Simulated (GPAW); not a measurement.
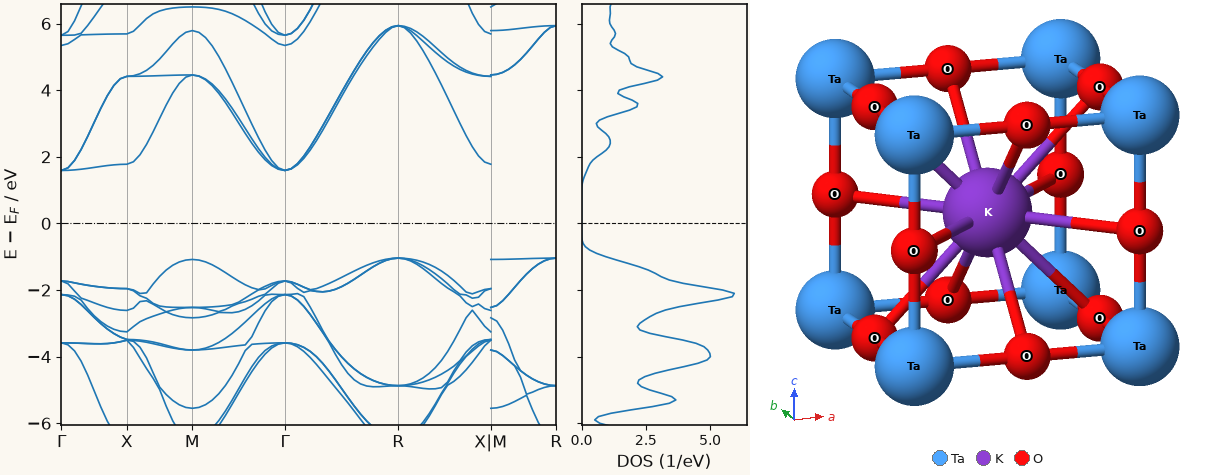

Band structure and density of states, beside the structure. Energies are counted from the Fermi level. The DOS curve is built from the levels of the k mesh with Gaussians 0.55 eV wide, which also blur the band edges; ripples of that width can come from the mesh.

Input of the run:

```python
from ase import Atoms
from ase.dft.bandgap import bandgap
from ase.io import write
from ase.units import GPa
from gpaw import GPAW, PW, setup_paths

setup_paths.insert(0, '.')

atoms = Atoms(['Ta', 'K', 'O', 'O', 'O'],
              cell=[[3.9883, 0.0, 0.0],
                    [0.0, 3.9883, 0.0],
                    [0.0, 0.0, 3.9883]],
              scaled_positions=[[0.0, 0.0, 0.0],
                                [0.5, 0.5, 0.5],
                                [0.0, 0.0, 0.5],
                                [0.0, 0.5, 0.0],
                                [0.5, 0.0, 0.0]],
              pbc=True)

calc = GPAW(mode=PW(800),
            xc='PBEsol',
            kpts={'size': (7, 7, 7), 'gamma': True},
            occupations={'name': 'fermi-dirac', 'width': 0.05},
            setups={'Ta': ':d,3.0'},
            nbands=36,
            convergence={'density': 1e-05, 'energy': 1e-05},
            maxiter=150,
            txt='gpaw.txt')
atoms.calc = calc
energy = atoms.get_potential_energy()
forces = atoms.get_forces()
stress = atoms.get_stress()
calc.write('gs.gpw')
write('result.traj', atoms)
print(f'Energy: {energy:.6f} eV')
print('Forces (eV/A):')
print(forces.round(4))
print('Stress (GPa):', (stress / GPa).round(3))
print('Fermi level:', round(calc.get_fermi_level(), 4), 'eV')
print(f'Gap: {bandgap(calc)[0]:.4f} eV, direct: {bandgap(calc, direct=True)[0]:.4f} eV')

path = atoms.cell.bandpath('GXMGRX,MR', npoints=80, eps=1e-4)
bs_calc = calc.fixed_density(kpts=path, symmetry='off', nbands=53,
                             convergence={'bands': 'CBM+6.0', 'eigenstates': 1e-6}, txt='bands.txt')
bs = bs_calc.band_structure()
bs.write('bs.json')
print(f'Gap on the path: {bandgap(bs_calc)[0]:.4f} eV')
```

System: cubic perovskite-type KTaO3, space group Pm-3m, 5 atoms in the cell.

GPAW 26.7.0; PBEsol, Ta d U = 3 eV, PAW data sets generated in the run's folder for this functional, no spin polarisation, no spin-orbit coupling, 7×7×7 k mesh, 800 eV cutoff, Fermi-Dirac smearing of 0.05 eV.

> Read off the fundamental gap and say whether it is direct.

A semiconductor. The gap along this path is 2.63 eV and indirect, from the valence-band top at R to the conduction-band bottom at Γ; the smallest direct gap is 3.32 eV, at Γ. At M the top valence band lies only 0.04 eV lower.

> What are the direct gaps at X, Γ and R?

The direct gaps are 3.73 eV at X, 3.32 eV at Γ and 6.98 eV at R.

Spin-orbit coupling is left out, which matters for Ta.

Cost: the PBEsol+U band structure behind this (5 atoms in its input) took 5.7 min of wall time on one thread of Intel Xeon at 2.5 GHz (Skylake/Cascade Lake). The host was shared with other jobs, which can slow a run.
